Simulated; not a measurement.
Structure data:

```
S Nd
1.0
     5.71500    0.00000    0.00000
     0.00000    5.71500    0.00000
     0.00000    0.00000    5.71500
S Nd
4 4
Direct
  0.00000 0.00000 0.50000
  0.00000 0.50000 0.00000
  0.50000 0.00000 0.00000
  0.50000 0.50000 0.50000
  0.00000 0.00000 0.00000
  0.00000 0.50000 0.50000
  0.50000 0.00000 0.50000
  0.50000 0.50000 0.00000
```

Interpret the file: composition, symmetry and coordination.

The solid is NdS. It belongs to space group Fm-3m (No. 225) and has a face-centred cubic lattice. The arrangement is known as rock salt (NaCl type). The cell comprises 4 formula units: 4 Nd, 4 S. The polyhedra are NdS6 octahedra; they share corners and edges. Each S has six Nd in an octahedral arrangement at 2.86 Å. Nd bonds to six S in an octahedral arrangement at 2.86 Å. The bonds build a three-dimensional framework.

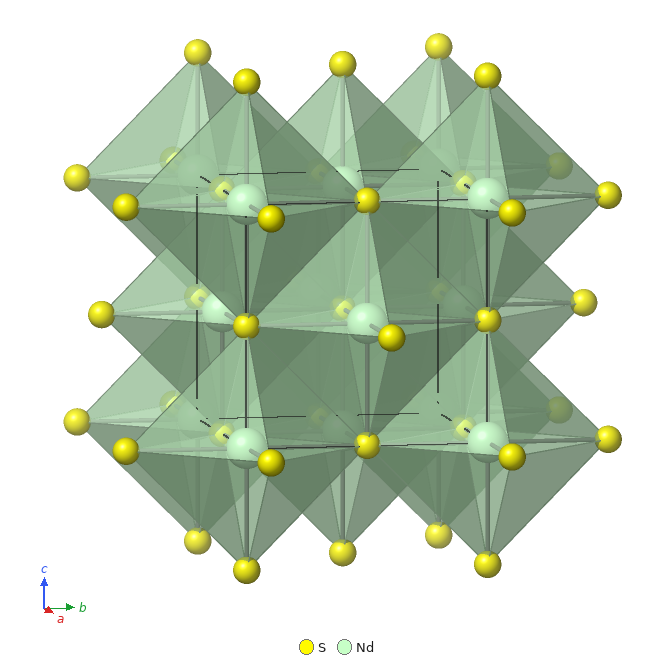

Structure drawing (polyhedral), viewed slightly off an axis. Lines trace the edges of the conventional unit cell. Some neighbours outside the box are added.

The model was built from a structure as deposited in the Crystallography Open Database. Earlier steps of the study may have refined or changed the cell and positions. The program was used for an electronic-structure calculation on it.

The run behind this (4 atoms in its input) needed 50 s of wall time on 2 threads (processor not recorded). The program was a development build.
